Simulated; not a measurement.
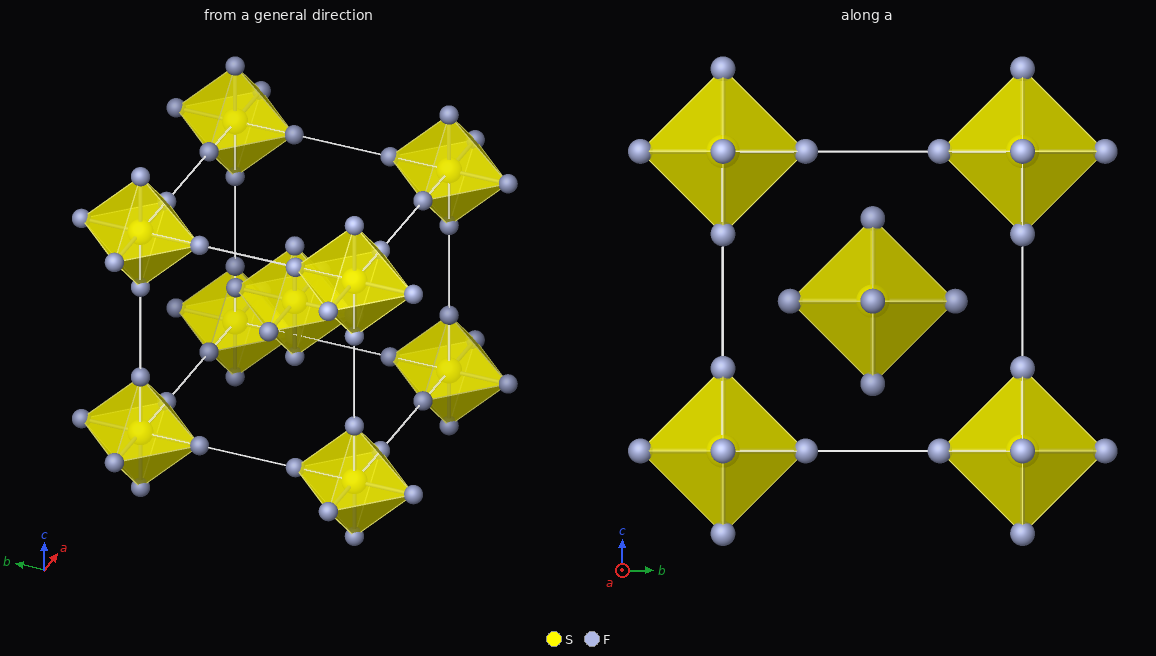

An orthographic polyhedral view of the structure, from a general direction and along the a axis. The frame is the conventional unit cell; atoms at its boundary are shown with their periodic copies. Some atoms of the next cells are drawn as well.

Bonds shown: F–S up to 1.88 Å (cut-off distances).

The composition is SF₆.

> What are the neighbours of F?

One S.

> What is S bonded to?

Six F in an octahedral arrangement.

> Describe the connectivity.

The bonds build separate SF6 groups.

> How do the coordination polyhedra connect to each other, and what are they?

The polyhedra are SF6 octahedra; they share no atoms with one another.

The structure comes from a structure listed in the Materials Project. Earlier steps of the study, as a rule a relaxation of our own, may have changed the cell and positions, so they can lie some per cent off the listed ones. An electronic-structure calculation with the program was run on it.

At this level of theory the run's own cell isn't at rest (compressed, at 6 GPa and force components up to 0.7 eV/Å), so its distances can differ from those at equilibrium, the more so the softer the solid.

Run time: the PBE band structure behind this (7 atoms in its input) took 2.5 s on 4 threads of Arm Neoverse V1, with a peak memory of 0.37 GiB. The command was `dft run input.yaml --threads 4 --pin off --max-ram 5529MiB --backend cpu --events-out ev --progress --plain --runs-dir out`. The host was shared, so the time is rough. The program was a development build.
